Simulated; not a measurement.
# Single-point calculation, with input and output: C$_{4}$H

C$_{4}$H (slab, 10 atoms in the cell), computed with DFT PBE+D3(BJ), scalar-relativistic, plane waves, PAW, PAW set soft_1, no spin polarisation.

The structure derives from an entry of the Crystallography Open Database. Figures and captions count atoms from 1; the log counts them from 0 in places.

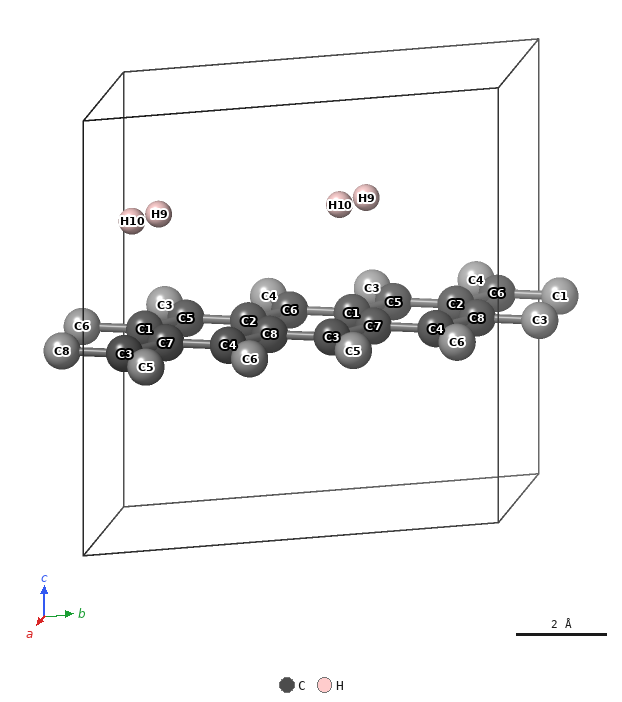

**Figure 1.** The input geometry (ball-and-stick view of the 1 × 2 repeat of the cell, with the vacuum cut short, seen slightly off an axis; neighbours outside the cell are drawn fainter; atoms are numbered from 1 in the order of the input). An atom can appear more than once, as a periodic image.

Input file:
```yaml
crystal:
  lattice:
    - [4.9313048818, 0.0, 0.0]
    - [-2.4656524409, 4.2706353015, 0.0]
    - [0.0, 0.0, 18.0000331943]
  atoms:
    - { symbol: C, position: [0.3333333333, 0.1666666667, 0.2222236565] }
    - { symbol: C, position: [0.3333333333, 0.6666666667, 0.2222236565] }
    - { symbol: C, position: [0.8333333333, 0.1666666667, 0.2222236565] }
    - { symbol: C, position: [0.8333333333, 0.6666666667, 0.2222236565] }
    - { symbol: C, position: [0.1666666667, 0.3333333333, 0.2222218124] }
    - { symbol: C, position: [0.1666666667, 0.8333333333, 0.2222218124] }
    - { symbol: C, position: [0.6666666667, 0.3333333333, 0.2222218124] }
    - { symbol: C, position: [0.6666666667, 0.8333333333, 0.2222218124] }
    - { symbol: H, position: [0.6962023835, 0.3037976165, 0.3888900159] }
    - { symbol: H, position: [0.8037976165, 0.1962023835, 0.3888900159] }
basis:
  ecutwfc: 420
kpoints:
  mp_grid: { grid: [6, 6, 1] }
hamiltonian:
  xc: pbe
  pseudopotentials: { kind: paw, paw: { folder: soft_1 } }
  dispersion: d3bj
scf:
  occupations: { method: gaussian, width: 0.1 }
output:
  forces: true
  eigenvalues: true
  write_density: true
  write_potential: true
  elf: true
  volumetric_format: npy
efield:
  axis: 3
  dipole_correction: true
  ramp_width: 0.04
```

Run on 1 thread of Arm Neoverse V2, 24 GiB of memory available, shared host.

Launch command:
```bash
dft run input.yaml --threads 1 --pin off --max-ram 3072MiB --backend cpu --events-out ev --progress --plain --runs-dir out
```

The program's output:
```
Warning: the atoms were moved onto the symmetric positions of the space group found under crystal.symmetry.tolerance 1.0e-5 (fractional; no operation is sought that the atoms, as they stand in a round, miss by more than twice it, and no atom is moved by as much as it), and the run uses the moved positions. Before a round's move an operation carried an atom to 3.32e-5 Å from where it should land, the largest such distance. Atom 0 (counting from 0) moved farthest, by 1.66e-5 Å; the longest move in fractions of the cell, of whichever atom, is 0.09 of the tolerance, in 1 round. To run the atoms as typed, lower crystal.symmetry.tolerance until the operations that they miss are no longer found, or set crystal.symmetry.detect: false (a key that needs symmetry detection or time reversal refuses this as the deck is read). The positions used, in the order of the run's atom list: position: [0.3333333333, 0.1666666667, 0.22222273445000001]; position: [0.3333333333, 0.6666666667, 0.22222273445000001]; position: [0.8333333333, 0.1666666667, 0.22222273445000001]; position: [0.8333333333, 0.6666666667, 0.22222273445000001]; position: [0.1666666667, 0.3333333333, 0.22222273445000001]; position: [0.1666666667, 0.8333333333, 0.22222273445000001]; position: [0.6666666667, 0.3333333333, 0.22222273445000001]; position: [0.6666666667, 0.8333333333, 0.22222273445000001]; position: [0.6962023835, 0.3037976165, 0.3888900159]; position: [0.8037976165, 0.1962023835, 0.3888900159]; The lattice was moved too: crystal.lattice keeps the space group found at crystal.symmetry.tolerance 1.0e-5 only nearly: the operation that it misses by the most changes a squared length by the fraction 2.23e-11. The run uses the lattice that is a stretch of the typed one, with no rotation, onto the one that keeps every operation to a double's rounding (on a very oblique basis the stretch itself rounds by more); the deck's lattice vector that moved farthest moved by 2.75e-11 Å. To run the lattice as typed, set crystal.symmetry.detect: false, as for the atoms. crystal.lattice made exact, in Å and degrees: [[4.931304881823808, 1.3745272045354223e-11, 0.0], [-2.4656524409, 4.270635301472509, 0.0], [0.0, 0.0, 18.0000331943]]. Pasted over the deck's crystal.lattice, beside positions in fractional coordinates, it runs the same cell (given as lengths and angles, that cell in the form's own orientation, a rigid turn of the misfit's size from the one run here, for which a checkpoint.post_process_only pass over this run's state can be refused: where this run relaxes nothing, give such a pass this deck's own crystal.lattice, as typed; behind a relaxation, as crystal.lattice, the state's own cell, identity.cell in its checkpoint.json), and a matrix so pasted ends this notice, except on a very skew basis of the lattice, where the rounding of the pasted numbers themselves can read as a misfit: the cell is then moved again, and that move is told again. The lattice as run is in this notice's lattice.as_run_ang field (Run.prep()["deck_notices"] in Python, the deck_notice line of an events file, deck_notices of dft run --dry-run=json, or deck_notices in record.json in the deck's checkpoint.write directory).
Engine: dft, aarch64-unknown-linux-gnu
Pseudopotentials: kind: paw
Pseudopotential: C, paw, valence charge 4, recommended cutoff 420 eV (normal), [file]
Pseudopotential: H, paw, valence charge 1, recommended cutoff 420 eV (normal), [file]
Functional definition: PBE
  parameter kappa = 0.804
  parameter beta = 0.06672455060314922
  exchange = pbe_x(kappa = kappa, mu = beta*pi^2/3)
  correlation = pbe_c(beta = beta)
Crystal: 10 atoms, lattice volume = 379.077 Å³
Basis set: ecut = 420 eV, 7375 PW (Γ), exchange–correlation on 72×72×250 points (8 copies of the dense FFT grid, shifted against one another)
Bands: 27, of which v1, the nominal top of the filled ones, is band 17 counted from 1 (16 counted from 0)
Symmetry: 4 space group operations
Space group: Cmm2 (ITA 35), of the structure as read, at distance tolerance 7.2e-5 Å
k-points: 13 of 36
Non-local potential: C, projectors of the file, l = 0: 2, l = 1: 2, l = 2: 1
Non-local potential: H, projectors of the file, l = 0: 2, l = 1: 1
PAW form: soft (Blöchl's): semilocal exchange-correlation on the pseudo side does not see the compensation charge
PAW one-centre angular grid: C, 110 points (default); XC on 64 Gauss nodes
PAW one-centre angular grid: H, 110 points (default); XC on 64 Gauss nodes
Initial wavefunctions: pseudopotential atomic-orbital guess
Functional: x = pbe(κ = 0.804, μ = 0.2195149727645171), c = pbe(β = 0.06672455060314922)
SCF iter   1: F=—  HF=-2044.658129 eV  |F-HF|=—  |Δ(HF+E_count)|=         —  Δρ=5.75e-2  dr2=1.14e1  ethr=3.10e-3  p=0.000 e·Å  D=1.66e-6 V/Å  ΔV_dip=-0.00 eV  dr2_dipole=2.33e-7  V_vac-E_F(+/−)=8.25/8.25 eV  ⟨swp⟩=7.3  Hψ=1931  notcnv=0  defer=5
efield: sawtooth ramp at fractional position 0.7856 (placed from the atoms, in the widest stretch of the axis that holds none; the zero of the levels goes with the place), width 0.0400; the density the first Hamiltonian is built on has a dipole p = 0.000 e·Å; the dipole correction subtracts the counter field D = 1.66e-6 V/Å, which shifts the + side's vacuum level by -0.00 eV against the − side's; the planar-averaged density in the ramp window peaks in size at 1.2e-6 e/Å³
preconditioner: auto → LDOS  [metal: Δε(μ)=0.004 eV  Ē_g=15.634 eV  σ=0.100 eV  W_gap=0.02  n_scr=52 (ndim 8)  ℏωp=10.9 eV  f_vac=0.674  D(μ)=1.25/eV (n_scr^D=4)  β→1.0]
SCF iter   2: F=—  HF=-2039.852455 eV  |F-HF|=—  |Δ(HF+E_count)|=    4.81e0  Δρ=1.51e-2  dr2=5.91e-1  ethr=3.10e-3  p=0.004 e·Å  D=1.91e-3 V/Å  ΔV_dip=-0.03 eV  dr2_dipole=1.43e-4  V_vac-E_F(+/−)=3.65/3.68 eV  ⟨swp⟩=4.1  Hψ=1062  notcnv=0  defer=34
SCF iter   3: F=—  HF=-2039.710734 eV  |F-HF|=—  |Δ(HF+E_count)|=   1.42e-1  Δρ=1.11e-3  dr2=5.03e-3  ethr=1.74e-3  p=-0.012 e·Å  D=-5.55e-3 V/Å  ΔV_dip=0.10 eV  dr2_dipole=1.83e-5  V_vac-E_F(+/−)=4.47/4.37 eV  ⟨swp⟩=3.3  Hψ=798  notcnv=0  defer=25
SCF iter   4: F=—  HF=-2039.711197 eV  |F-HF|=—  |Δ(HF+E_count)|=   4.63e-4  Δρ=1.45e-4  dr2=9.71e-5  ethr=1.48e-5  p=-0.006 e·Å  D=-2.97e-3 V/Å  ΔV_dip=0.05 eV  dr2_dipole=6.63e-6  V_vac-E_F(+/−)=4.32/4.27 eV  ⟨swp⟩=2.3  Hψ=654  notcnv=0  defer=25
SCF iter   5: F=—  HF=-2039.711167 eV  |F-HF|=—  |Δ(HF+E_count)|=   3.03e-5  Δρ=4.29e-5  dr2=1.18e-5  ethr=2.86e-7  p=-0.009 e·Å  D=-4.29e-3 V/Å  ΔV_dip=0.08 eV  dr2_dipole=1.33e-6  V_vac-E_F(+/−)=4.33/4.25 eV  ⟨swp⟩=2.7  Hψ=673  notcnv=0  defer=25
SCF iter   6: F=—  HF=-2039.711171 eV  |F-HF|=—  |Δ(HF+E_count)|=   3.71e-6  Δρ=7.22e-6  dr2=2.16e-7  ethr=3.48e-8  p=-0.008 e·Å  D=-3.95e-3 V/Å  ΔV_dip=0.07 eV  dr2_dipole=8.95e-9  V_vac-E_F(+/−)=4.32/4.25 eV  ⟨swp⟩=2.0  Hψ=479  notcnv=0  defer=25
SCF iter   7: F=-2039.711172 eV  HF=-2039.711172 eV  |F-HF|=1.63e-7  |Δ(HF+E_count)|=   6.46e-7  Δρ=1.46e-6  dr2=3.60e-9  ethr=2.94e-10  p=-0.008 e·Å  D=-3.96e-3 V/Å  ΔV_dip=0.07 eV  dr2_dipole=2.11e-11  V_vac-E_F(+/−)=4.32/4.25 eV  ⟨swp⟩=25.1  Hψ=3291  notcnv=0
SCF 1 converged in 7 iterations: F = -2039.711172 eV  dr2 = 3.60e-9
  greatest PAW one-centre occupation: 0.673 electrons in one spin orbital (limit 2), on the C atom at site 6 (counted from 0), in its partial waves of l = 0
```

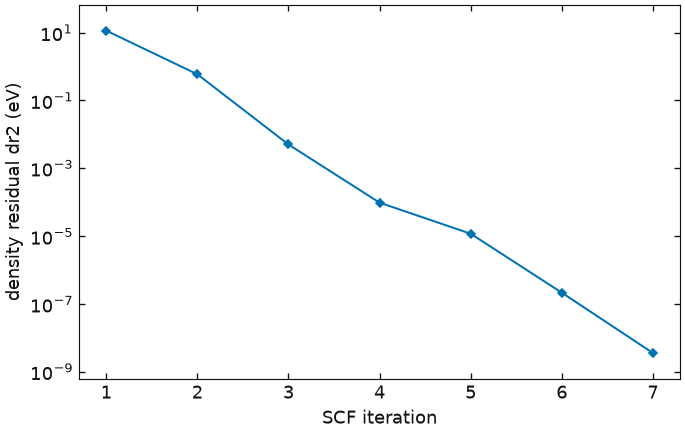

**Figure 2.** Convergence of the self-consistent field: density residual dr2 against the SCF iteration. The residual falls at every step.

```
WARN: The output density's exchange-correlation potential varies sharply where the density is thin. Do not read a vacuum level from v_tot or v_xc, or from such a field of the output density. On a cell that repeats whose density bears no net charge and no dipole along the vacuum's axis use v_es (v_loc + v_h of the components); under efield.dipole_correction with no amplitude use v_es + v_field, which holds any external_charges[].barrier, or the levels of the report's work_function block, which leave it out; under a non-zero efield.amplitude the vacuum is tilted and has no level; on a cell that repeats and bears such a dipole with no correction it is tilted too, and efield.dipole_correction with no amplitude gives each side of its ramp a level where efield: is served; in a cell that repeats whose density bears a net charge (total_charge, or a fill off its count) it is curved and has none; of a slab under crystal.periodic whose density bears no net charge use v_es, which has a level on each side, short of where the two are joined; of another it falls or rises all the way out and has none; of a slab beside external_charges read slab_vacuum_level instead, which it has where they leave it neutral. The grid or the basis barely resolves most such structure, and the values can differ between equally converged runs; as a rule a tighter scf.convergence.dr2_threshold does not remove it. Where the density itself ripples (under the LDA too) a higher basis.ecutwfc lessens it. The files hold the spikes' plane waves up to the density's cutoff. Files: v_tot_of_output_density and the like, and their columns of v_z.tsv (output.write_potential); v_xc_of_output_density and the like, and their columns of v_comp_z.tsv (output.write_potential_components). Measured: with its Gaussian average of σ = 0.25 Å subtracted twice, the exchange-correlation potential is over 0.1 eV at 1950 of the grid points where the equally averaged density (valence and model cores) is under 1e-3 e/Å³, and 1.53 eV at the most among them, at an averaged density of 9.9e-4 e/Å³. The input density's (outcome.potential() and, of a run that writes arrays, v_tot and v_xc) is over 0.1 eV, so measured, at 2429 points of its own thin density, 1.54 eV at the most. See output.write_potential in the manual, Limitations
SCF converged after 7 iterations
Free energy (F): -2039.711172 eV
Harris-Foulkes:  -2039.711172 eV  (|F-HF|=1.63e-7)
Internal energy: -2039.704912 eV  (E = F + TS)
E sigma→0 (E₀):  -2039.708042 eV
Entropy (-TS):   -0.006260 eV (-0.626 meV/atom)
Fermi energy:    -2.065504 eV
Dipole field:    D = -0.003955 V/Å  (p = -0.008285 e·Å, saw-weighted, corrected)
Work function:   Φ+ = 4.3234 eV   Φ− = 4.2522 eV
Levels:          The Fermi level and band energies are counted from a zero that moves with the ramp; work functions are not
--- Per-component energies (eV) ---
  E_band       = -373.692118
  E_kinetic    = 731.389568
  E_local      = -11988.735148  (includes V_loc(G=0)·N_el)
  E_nonlocal   = 188.602022
  E_hartree    = 5621.336378
  E_xc         = -391.884240
  E_vxc        = -483.406838  (∫ρ·V_xc dr)
  E_paw        = -801.821218  (= ΣΔE_a)
  E_vpaw       = -64.032983  (= ΣTr[D̂ρ^β])
  E_aug_tail   = -0.001670  (compensation charges beyond the density's cutoff)
  E_efield     = 0.000016  (sawtooth field / dipole correction)
  E_vefield    = -0.177931  (∫n·V_field dr)
  E_ewald      = 4602.217021
  E_disp       = -0.807641  (pairwise vdW)
  E_smearing   = -0.006260  (= −TS)
  E_closure    = -0.000000  (closes the sum)
  Σ components = -2039.711172   (vs F -2039.711172, Δ=0.00e0)
--- Forces (eV/Å), atoms counted from 1 ---
  atom   1  C      0.02486158     0.00284678     0.00728160
  atom   2  C      0.00209025    -0.00120680     0.01897849
  atom   3  C     -0.00498865     0.00288020    -0.04557110
  atom   4  C      0.00996541    -0.02295414     0.00728160
  atom   5  C     -0.02486158    -0.00284678     0.00728160
  atom   6  C     -0.00209025     0.00120680     0.01897849
  atom   7  C      0.00498865    -0.00288020    -0.04557110
  atom   8  C     -0.00996541     0.02295414     0.00728160
  atom   9  H      2.94908474    -1.70265487     0.01201789
  atom  10  H     -2.94908474     1.70265487     0.01201789
  max |Σ_I F_I| component: 2.31e-5 eV/Å
--- Band table (eV; the first three rows and the last of 13) ---
  k-point 0: bands = ["-21.5911", "-16.3500", "-16.3472", "-16.3449", "-15.3155", "-15.3141", "-15.3121", "-9.7292", "-8.4972", "-8.4963", "-8.4956", "-7.4730", "-5.1049", "-5.1047", "-4.4317", "-4.4298", "-4.4091", "-0.3995", "-0.3903", "-0.3846", "1.4760", "1.9770", "2.6140", "3.2716", "3.5331", "3.8898", "5.3139"]
  k-point 1: bands = ["-21.4272", "-17.6120", "-16.7449", "-16.7446", "-14.6486", "-14.6482", "-13.8060", "-9.5348", "-8.9799", "-8.9798", "-8.3333", "-7.4566", "-5.7567", "-5.4440", "-5.2584", "-4.5384", "-4.5238", "-0.1191", "-0.1096", "0.6975", "1.6564", "2.0841", "2.6285", "3.2330", "3.7816", "4.1121", "5.3945"]
  k-point 2: bands = ["-20.9373", "-19.0083", "-17.1618", "-17.1614", "-13.4792", "-13.4789", "-11.7037", "-10.1236", "-10.1234", "-8.9601", "-7.8581", "-7.4501", "-7.3958", "-6.6384", "-6.2386", "-4.7260", "-4.7073", "0.4459", "0.4540", "1.7629", "2.4707", "2.8435", "3.0646", "3.6011", "4.2226", "4.6175", "4.9520"]
  k-point 12: bands = ["-20.1294", "-20.1246", "-17.3105", "-17.3085", "-12.6049", "-12.6037", "-11.0308", "-11.0286", "-9.4994", "-9.4965", "-8.1079", "-7.9670", "-7.2617", "-7.1223", "-7.1205", "-4.8077", "-4.7794", "0.7130", "0.7495", "1.0342", "3.4722", "3.5891", "3.9309", "4.3446", "4.6730", "5.0859", "5.1348"]
```

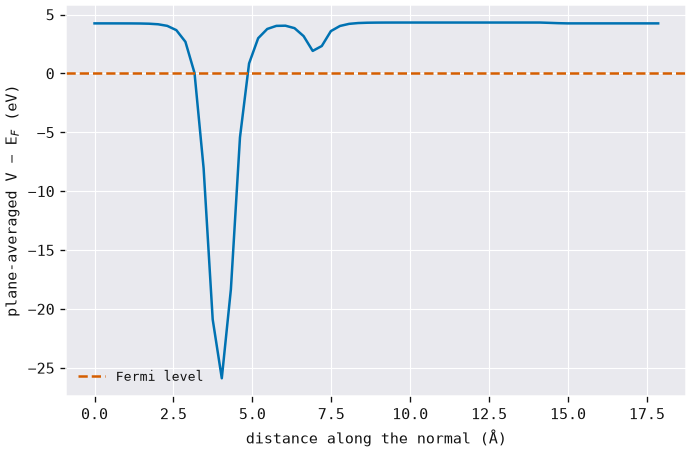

**Figure 3.** Plane average of the electrostatic potential energy of an electron across the cell, from the Fermi level. The vacuum level lies 4.32 eV above the Fermi level on the upper side and 4.25 eV on the lower.

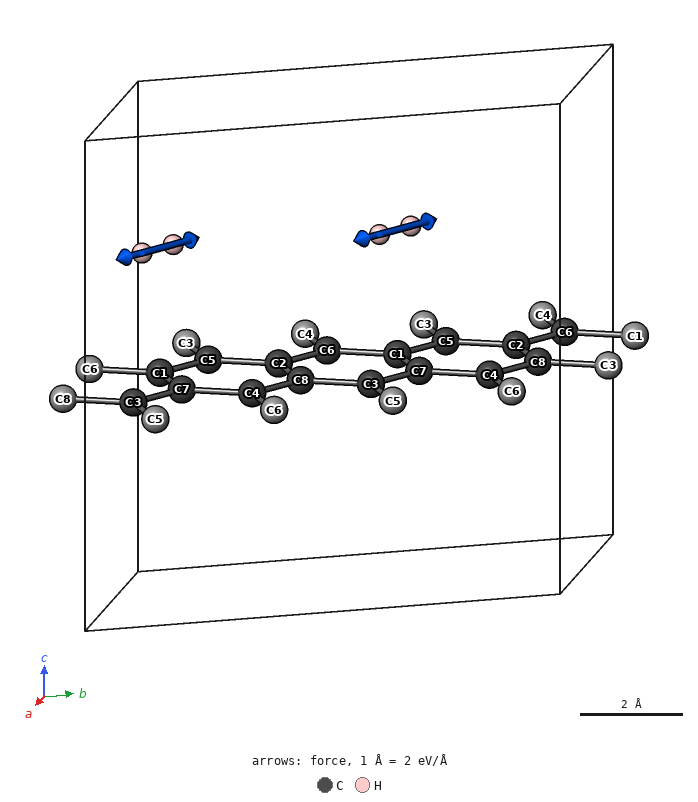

**Figure 4.** Forces on the atoms as blue arrows (ball-and-stick view of the 1 × 2 repeat of the cell, with the vacuum cut short, seen slightly off an axis; neighbours outside the cell are drawn fainter; atoms are numbered from 1 in the order of the input); the smallest are left out. The largest act on H9, H10 (3.41 eV/Å). The geometry is not a stationary point of this energy.

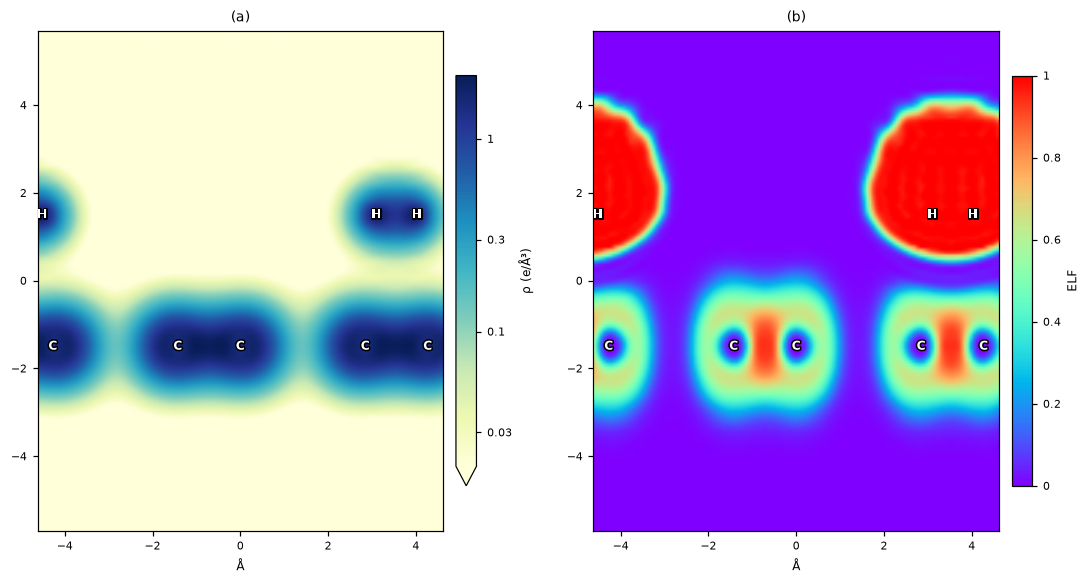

**Figure 5.** (a) valence electron density; (b) electron localisation function on the (110) plane of the calculation cell, a cut from vacuum to vacuum. Atoms in the plane: C and H. C–C (1.42 Å): ρ at the midpoint is about 2 e/Å³, a local maximum along the line; the ELF peaks at about 0.95 between the atoms, which marks localised, shared-pair bonding. The density dies away to nearly zero in the vacuum. The plotted fields are those of the smooth pseudo-waves, so they aren't physical inside the PAW spheres.

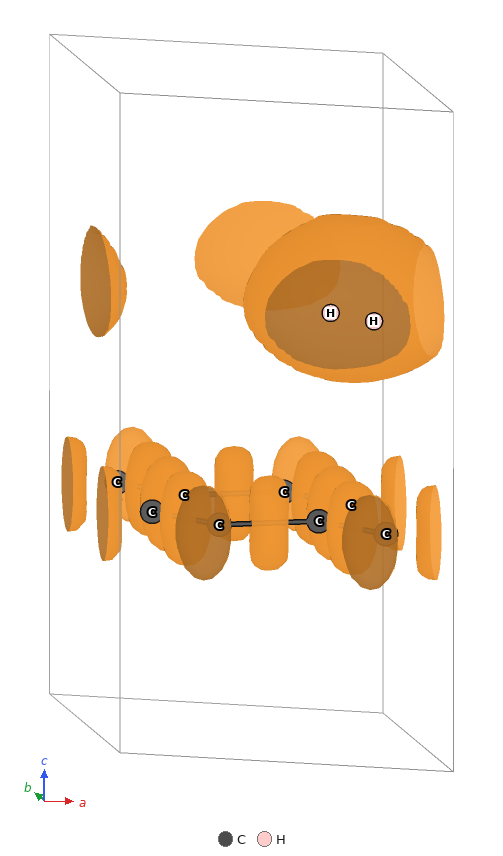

**Figure 6.** Isosurface of the ELF at 0.8 (orange), seen slightly off an axis. Core shells and regions of very low density are left out. Sticks mark near contacts. Along the contacts the grid gives the following. C–C (1.42 Å): the ELF peaks at about 0.95 between the atoms, as expected for localised, shared-pair bonding.

Results in brief:

```tsv
quantity	value
outcome	converged
electrons treated	34
free energy	−2039.7112 eV
vacuum level above the Fermi level, top face	4.32 eV
vacuum level above the Fermi level, bottom face	4.25 eV
Fermi energy	−2.066 eV
gap on the k-point mesh	0.008 eV
vacuum level above the Fermi level (upper face)	4.32 eV
largest force (length of the vector)	3.405 eV/Å
wall time	13 s
peak memory	0.47 GiB
```

Notes:

The program warns: the structure was made exactly symmetric; the exchange-correlation potential is rough where the density is thin.
